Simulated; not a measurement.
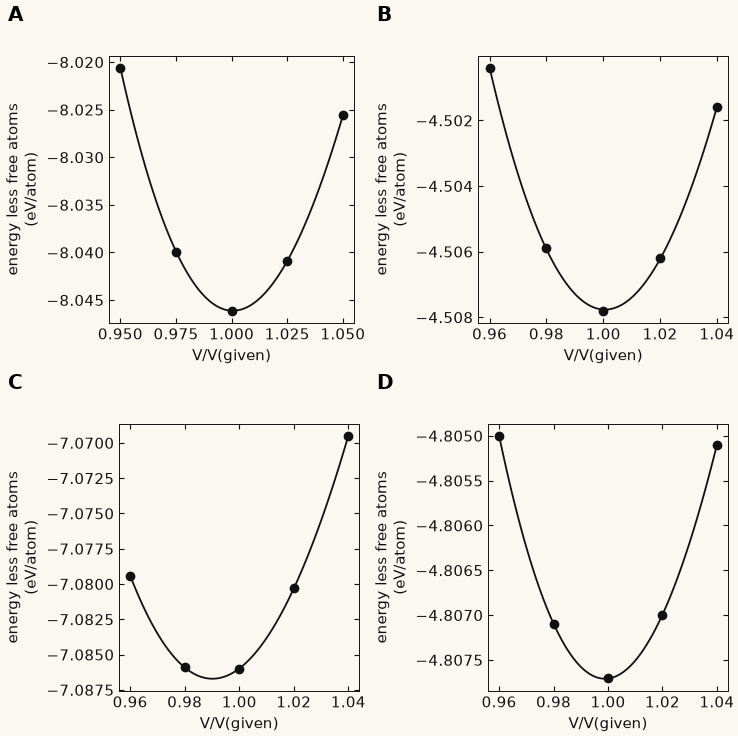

Each panel shows the energy less free atoms against V/V(given) for one of these solids: LiF, F-43m (No. 216), 10.4 Å³/atom; Lu, P6_3/mmc (No. 194), 29.1 Å³/atom; ZrRh, Pm-3m (No. 221), 17.9 Å³/atom; ZrS, Fm-3m (No. 225), 18.1 Å³/atom.

Computed with an electronic-structure code: periodic Kohn-Sham DFT of a crystal at fixed atoms, scaled to the stated factor times the given cell; pressure positive in compression, energy less spherical unpolarised free atoms. Level: PBE.

Question: Match the panels to the solids.

Answer: A is ZrRh (energy less free atoms from −8.0461 eV/atom to −8.0206 eV/atom, V0 17.9 Å³/atom, B0 164 GPa); B is Lu (energy less free atoms from −4.5078 eV/atom to −4.5004 eV/atom, V0 29.08 Å³/atom, B0 46.4 GPa); C is ZrS (energy less free atoms from −7.0860 eV/atom to −7.0695 eV/atom, V0 17.88 Å³/atom, B0 133 GPa); D is LiF (energy less free atoms from −4.8077 eV/atom to −4.8050 eV/atom, V0 10.39 Å³/atom, B0 51.2 GPa).

For Lu, limits of the calculation: no spin-orbit coupling on heavy atoms; the atomic fractions, and in a volume scan the shape, are frozen while scaling, which makes layered, chain and framework solids too stiff.

Run times: 20 timed runs behind this (inputs of 2 atoms) took 11 to 43 s of wall time each (median 19 s), on one thread (processor not recorded). The program was a development build.
